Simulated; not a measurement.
Structure data:

```cif
data_structure
_symmetry_space_group_name_H-M 'P 63/m m c'
_symmetry_Int_Tables_number 194
_cell_length_a 3.2793
_cell_length_b 3.2793
_cell_length_c 12.6033
_cell_angle_alpha 90.000
_cell_angle_beta 90.000
_cell_angle_gamma 120.000
_cell_volume 117.38
loop_
_atom_site_label
_atom_site_type_symbol
_atom_site_symmetry_multiplicity
_atom_site_Wyckoff_symbol
_atom_site_fract_x
_atom_site_fract_y
_atom_site_fract_z
_atom_site_occupancy
W1 W 2 d 0.66667 0.33333 0.25000 1
Se1 Se 4 f 0.33333 0.66667 0.38217 1
```

Before looking at a picture, describe the arrangement of atoms.

Answer. The structure is one of WSe₂. Within 0.01 Å the space group is P6_3/mmc (No. 194), primitive hexagonal: 2H molybdenite (MoS₂) type. Counting shared atoms by their share gives 2 W, 4 Se, or 6 atoms. W bonds to six Se in a trigonal prismatic arrangement at 2.52 Å. Se bonds to three W in a trigonal pyramidal arrangement at 2.52 Å. Some metal-metal contacts may not be counted. The contacts within bonding distance build WSe2 layers parallel to (001).

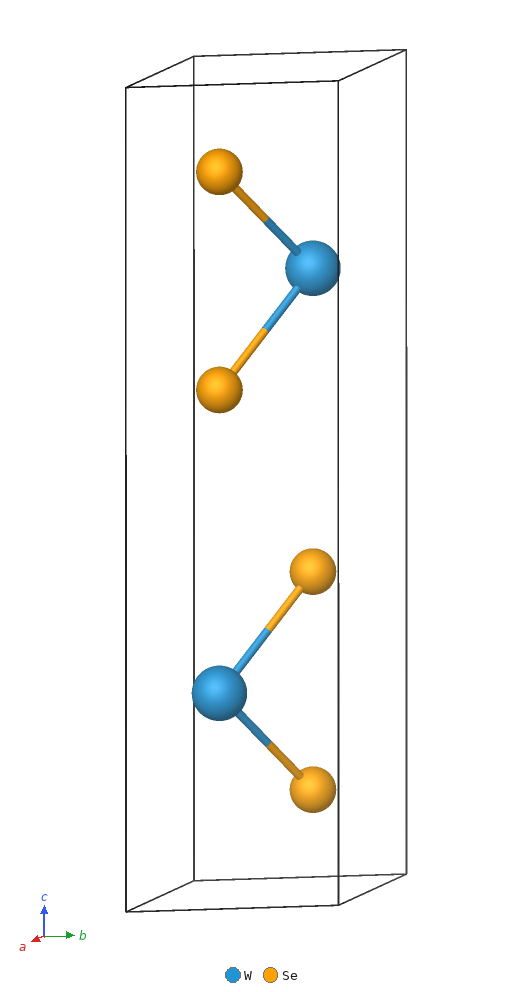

The image is a ball-and-stick drawing of a crystal, viewed slightly off an axis. The lines enclose the unit cell; boundary atoms appear with their images. Colours: tungsten blue, selenium orange.

Starting structure: a structure listed in the Materials Project. Later steps of the study changed the cell or its atoms. It was the input of a calculation with the program.

Run time: a run of the calculation behind this (6 atoms in its input, 2 SCF iterations) took 21 s of wall time on one thread of Intel Xeon 6975P-C (Granite Rapids), with a peak memory of 0.63 GiB. Command: `dft run input.yaml --threads 1 --pin off --max-ram 2560MiB --backend cpu --events-out ev --progress --plain --runs-dir out`. The host was shared with other jobs. The program was a development build.
